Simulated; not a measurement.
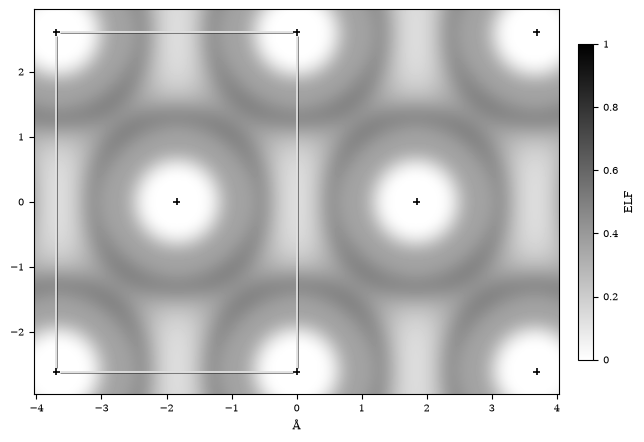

The electron localisation function on a plane through atoms (crosses mark nuclei in the plane).

Method: Kohn-Sham DFT of a periodic cell, HSE06, built-in PAW.

Candidates:
A. Sb, a = 3.69 Å, b = 3.69 Å, c = 3.69 Å, α = 90.00°, β = 90.00°, γ = 90.00°. Space group Im-3m; a cell that goes back to a database of computed crystals (as listed there, or changed since), not necessarily the ambient phase; computed pressure about 5 GPa in this cell.
B. Si, a = 2.59 Å, b = 2.59 Å, c = 2.43 Å, α = 90.00°, β = 90.00°, γ = 120.00°. Space group P6/mmm; a cell that goes back to a database of computed crystals (as listed there, or changed since), not necessarily the ambient phase; computed pressure about 6 GPa in this cell.
C. Mo, a = 3.23 Å, b = 3.23 Å, c = 3.23 Å, α = 90.00°, β = 90.00°, γ = 90.00°. Space group Im-3m; a cell that goes back to a database of computed crystals (as listed there, or changed since), not necessarily the ambient phase; computed pressure about −21 GPa in this cell.

Which candidate gave the map?

Candidate A: Sb on the (101) plane of the conventional cell, which holds Sb. Sb–Sb (3.20 Å): the ELF is about 0.45 at the midpoint.

Run times: 3 timed runs behind this (HSE06 single point) took 6.5 to 17 s of wall time each, on one NVIDIA H100 GPU, with 2 threads of AMD EPYC 7R13 (Zen 3). The hosts were shared with other jobs. The program was a development build.
